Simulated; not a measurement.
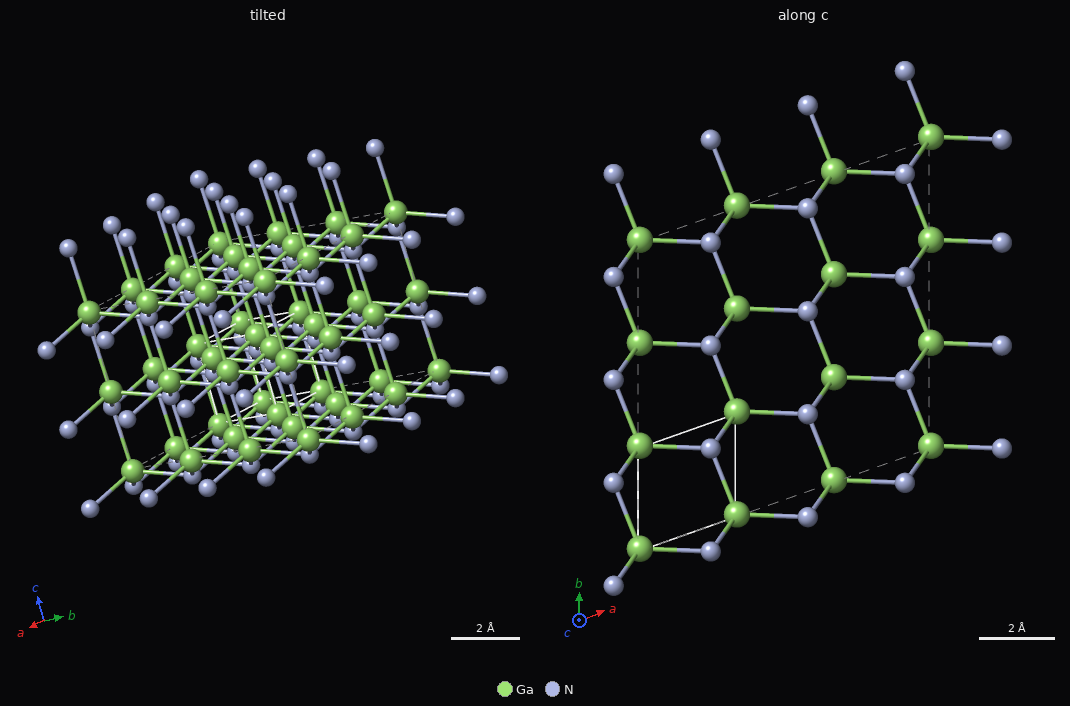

Drawn in the ball-and-stick manner and seen slightly off an axis and along the c axis. The solid box is one simulation cell, and 3×3×2 cells are shown. A few atoms beyond the faces are included.

This input was run:
```yaml
crystal:
  lattice:
    - [0.0, 2.2535006075, 2.2535006075]
    - [2.2535006075, 0.0, 2.2535006075]
    - [2.2535006075, 2.2535006075, 0.0]
  atoms:
    - { symbol: Ga, position: [0.0199689318, 0.0199689318, -0.0199689318] }
    - { symbol: "N", position: [0.75, 0.75, 0.75] }
basis:
  ecutwfc: 420
kpoints:
  mp_grid: { grid: [10, 10, 10] }
hamiltonian:
  xc: pbesol
scf:
  occupations: { method: gaussian, width: 0.02 }
output:
  forces: true
  stress: true
  eigenvalues: true
```

Computational set-up: unnamed code, DFT PBEsol, scalar-relativistic, plane waves, PAW, a kinetic-energy cutoff of 420 eV, a 10×10×10 sampling of the Brillouin zone, Gaussian smearing of 0.02 eV, no spin polarisation.

### Classify it as metallic or gapped, with the value.

A semiconductor at this level, with a gap of 1.52 eV on the k-mesh (the true edges may lie between mesh points, so the gap can be somewhat smaller).

### Which way would the volume go on relaxing?

The computed pressure is -0.3 GPa (stretched: it would shrink). The stress isn't hydrostatic: its largest component is 5.1 GPa in size.

Its origin is a structure listed in the Materials Project. The cell was then strained or its atoms displaced on purpose. It was run through an electronic-structure code as a DFT input.

At this level of theory the cell isn't at rest (forces up to 1.1 eV/Å), so its distances can differ from those at equilibrium, the more so the softer the solid.

The PBEsol single point behind this (2 atoms in its input) took 3 s on one thread (processor not recorded). The program was a development build.
